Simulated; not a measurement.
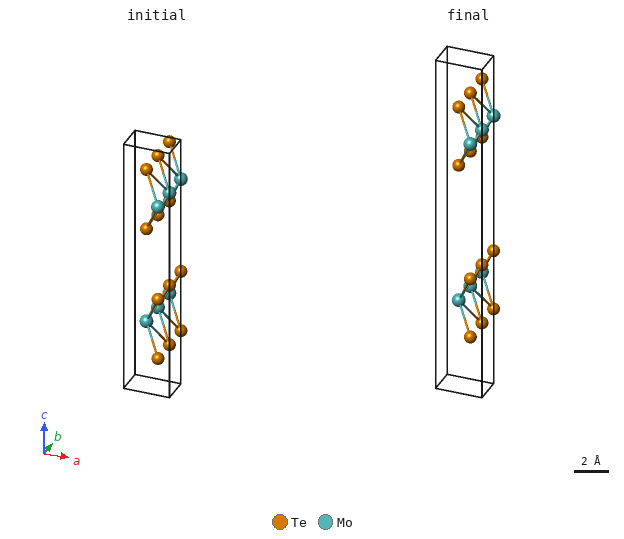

The structure of crystalline Te₂Mo (set up in P6_3/mmc) before (left) and after (right) a relaxation, at one scale.

The picture is a ball-and-stick view of the cell of the calculation, repeated 1 × 3 × 1 with one cell outlined, seen slightly off an axis.

Case: relaxed at -2 GPa.

The calculation used DFT r2SCAN, scalar-relativistic, plane waves, PAW. Set-up: plane-wave cutoff 500 eV; k-point mesh 12 × 12 × 2; occupations gaussian; smearing width 0.02 eV; target pressure -2 GPa; no spin polarisation; cell and atoms relaxed; force threshold 0.008 eV/Å; at most 50 steps.

What changed between the two?

Answer. The run was cut off at its time limit before the program reported convergence, but its last step already meets the force threshold: the largest component is 0.002 eV/Å against 0.008 eV/Å. The pressure is within 0.01 GPa of its target. The largest moves relative to the cell, 0.65 Å, are those of Te atoms. Mo stays in place. The volume changes by +37.5 %, with a = b 3.586 → 3.628 Å (+1.2 %), c 14.827 → 19.922 Å (+34.4 %). Near-neighbour distances that change, for instance: Mo–Te 2.744 → 2.740 Å. The space group stays P6_3/mmc (No. 194). The energy rises by 43.6 meV per atom in 11 accepted moves (13 points after the start). With the target pressure of -2 GPa, the enthalpy E + pV changes by −85.2 meV per atom. Largest force component: 0.26 eV/Å at the start, 0.002 eV/Å at the end. The pressure goes from −1.70 to −1.99 GPa. The line search rejected the trial steps at points 1, 10 of the run, counted from 0. Cost: 19 min on 1 thread of Intel(R) Xeon(R) Processor @ 2.50GHz (Skylake/Cascade Lake), on a shared host, peak memory 1.2 GiB.

Limits of the set-up: without a dispersion correction the spacing of layers or molecules that only dispersion holds together is unreliable.
